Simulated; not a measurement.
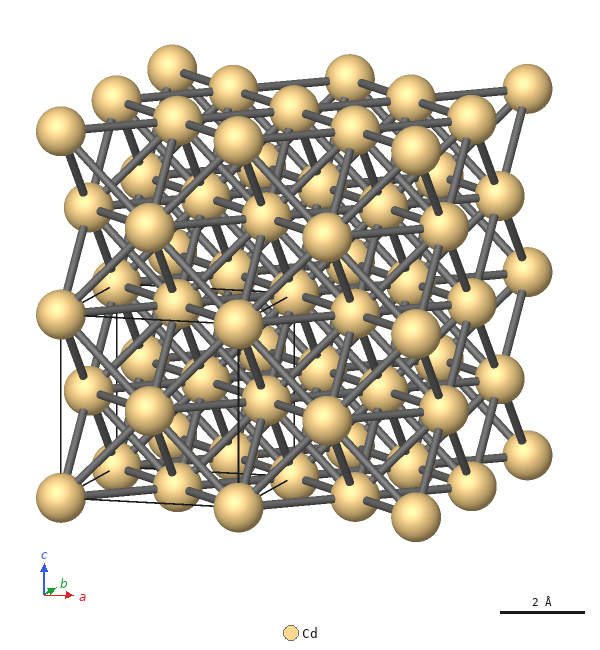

The starting point is a symmetric starting cell of Cd. A ball-and-stick model of the conventional cell (4 times the calculation's cell), repeated 2 × 2 × 2 with one cell outlined, seen slightly off an axis. Lengths and directions refer to the drawn axes.

All numbers below come from DFT PBEsol, scalar-relativistic, plane waves, PAW. Set-up: plane-wave cutoff 420 eV; k-point mesh 16 × 16 × 16; occupations gaussian; smearing width 0.1 eV; no spin polarisation.

Now this is done to it. All lengths are scaled by +2.5 % (volume +7.6 %), the atoms keeping their fractional coordinates. No relaxation follows. The starting cell wasn't computed here and needn't be at equilibrium, so the pressure needn't be due to the change alone.

The input:
```yaml
crystal:
  lattice:
    - [0.0, 2.2732485898, 2.2732485898]
    - [2.2732485898, 0.0, 2.2732485898]
    - [2.2732485898, 2.2732485898, 0.0]
  atoms:
    - { symbol: Cd, position: [0.0, 0.0, 0.0] }
basis:
  ecutwfc: 420
kpoints:
  mp_grid: { grid: [16, 16, 16] }
hamiltonian:
  xc: pbesol
scf:
  occupations: { method: gaussian, width: 0.1 }
output:
  forces: true
  stress: true
  eigenvalues: true
```

Run as
```bash
dft run input.yaml --threads 1 --pin off --max-ram 1331MiB --backend cpu --events-out ev --progress --plain --runs-dir out
```

Q: Predict the response.

A: The pressure is −4.7 GPa (not all of it need come from the change, since the unchanged cell can be under pressure at this level too). All forces vanish by symmetry. Near-neighbour distances before and after: Cd–Cd 3.137 → 3.215 Å. The space group stays Fm-3m (No. 225).

Drawn alike, the variant:

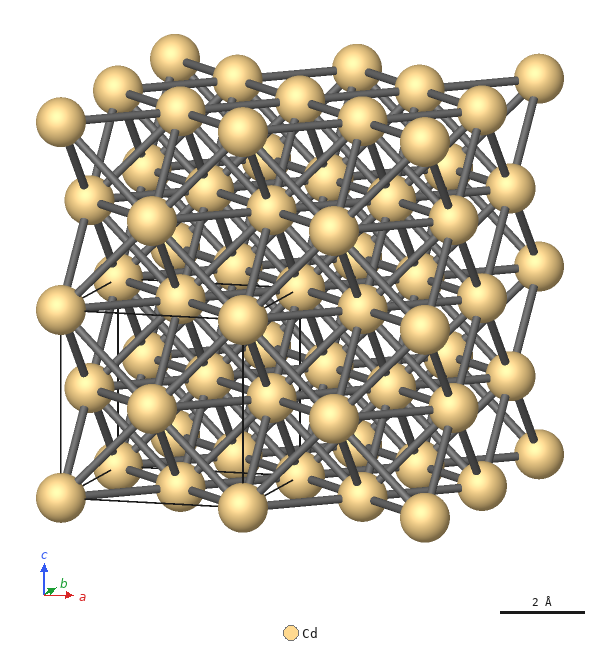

Timing: the PBEsol single point behind this took 6.7 s (wall time) on one thread (processor not recorded). The program was a development build.
